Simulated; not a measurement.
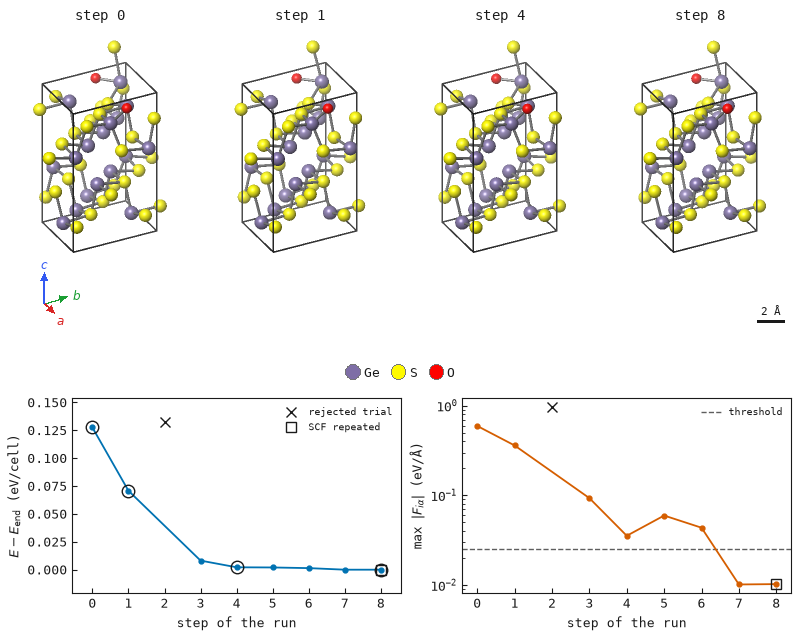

Frames of a relaxation of a defect cell of composition Ge₁₆S₁₆O (cell charge −1), marked on the history of the run. The picture is a ball-and-stick view of the cell of the calculation, seen slightly off an axis.

Case: O interstitial, charge -1, atoms relaxed at the host's cell.

Method: DFT PBE, scalar-relativistic, plane waves, PAW. Set-up: plane-wave cutoff 420 eV; k-point mesh 2 × 2 × 2; occupations gaussian; smearing width 0.01 eV; mesh shifted by (0.5, 0.5, 0.5); collinear spin; atoms relaxed in a fixed cell; force threshold 0.025 eV/Å; at most 45 steps.

Describe the path.

Answer. The largest move is that of a Ge atom, 0.14 Å along [−3 −3 −1]. By element the largest moves are Ge 0.14 Å, S 0.10 Å, O 0.07 Å. The cell doesn't change. Among the contacts that change: Ge–S 2.681 → 2.742 Å, Ge–S 2.531 → 2.481 Å, Ge–S 2.343 → 2.390 Å, Ge–S 2.491 → 2.532 Å. Bond angles that change, for instance: Ge–S–Ge 97.4° → 94.8°, Ge–S–Ge 86.7° → 89.3°, Ge–O–Ge 130.1° → 132.3°. Over 6 accepted moves (8 points after the start) the energy falls by 0.128 eV per cell of the calculation. Largest force component: 0.59 eV/Å at the start, 0.01 eV/Å at the end. The line search rejected the trial step at point 2 of the run, counted from 0. 1 step only repeated the SCF at the same geometry. The program noted that the starting moments weren't kept. Cost: 7.7 min on 4 threads of Arm Neoverse V2, with other jobs on the host, peak memory 2.9 GiB. From step 0 to 1: Ge atoms move most (0.18 Å), energy −56.8 meV per cell of the calculation. From step 1 to 4: Ge and S atoms move most (0.11 Å), energy −68.7 meV per cell of the calculation. From step 4 to 8: a Ge atom moves most (0.02 Å), energy −2.1 meV per cell of the calculation.

```tsv
step	E − E(0), meV/atom	largest force component, eV/Å	note
0	0.00	0.5936	
1	-1.72	0.3598	
2	0.15	0.9616	rejected
3	-3.62	0.0932	
4	-3.80	0.0354	
5	-3.81	0.0596	
6	-3.82	0.0436	
7	-3.87	0.0102	
8	-3.87	0.0103	same geometry, SCF repeated
```

Limits of the set-up: the cell is charged, on a uniform background, and energies carry no finite-size correction.
